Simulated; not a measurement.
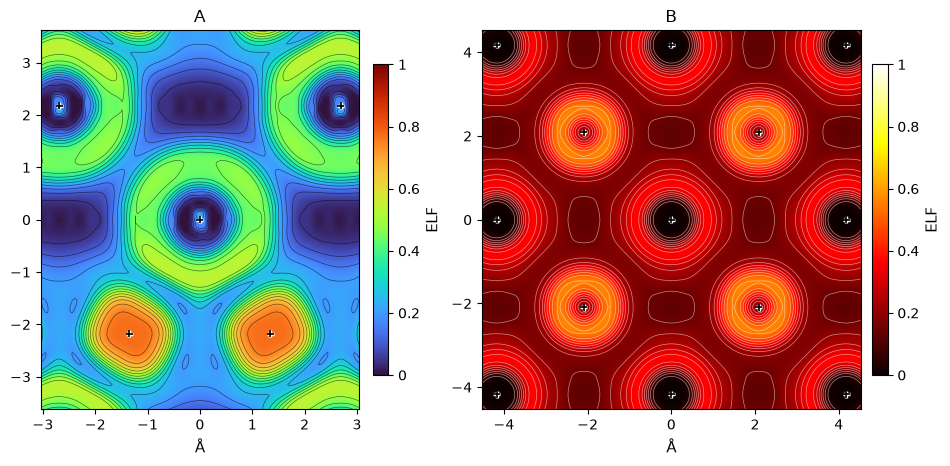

The electron localisation function of 2 systems, each on a plane through atoms (crosses mark nuclei in the plane).

The calculation used DFT r2SCAN, scalar-relativistic, plane waves, PAW.

System 1: TlPd3, the (001) plane of the conventional cell. Space group I4/mmm; computed without spin polarisation.

```xyz
8
Lattice="4.1745 0.0000 0.0000 0.0000 4.1745 0.0000 0.0000 0.0000 7.5851" Properties=species:S:1:pos:R:3 pbc="T T T"
Tl    0.0000    0.0000    0.0000
Tl    2.0872    2.0872    3.7925
Pd    0.0000    2.0872    1.8963
Pd    2.0872    0.0000    5.6888
Pd    2.0872    0.0000    1.8963
Pd    0.0000    2.0872    5.6888
Pd    0.0000    0.0000    3.7925
Pd    2.0872    2.0872    0.0000
```

System 2: TeRh, the (110) plane of the conventional cell. Space group P6₃/mmc; computed pressure about 40 GPa in this cell; computed without spin polarisation.

Question: Match each panel to its system.

Answer: Panel A is system 2, TeRh: the plane holds Te and Rh. Te–Rh (2.56 Å): the ELF is about 0.45 at the midpoint. Panel B is system 1, TlPd3: the plane holds Tl and Pd. Tl–Pd (2.95 Å): the ELF is about 0.20 at the midpoint: no shared electron pair shows on this line.

Cost: of two timed runs behind this (inputs of 4 atoms), the shorter took 2.2 min of wall time and the longer 12 min, on one thread of Arm Neoverse V1 or Arm Neoverse V2. Among them: r2SCAN cell relaxation, 12 min. The hosts were shared with other jobs. The program was a development build.
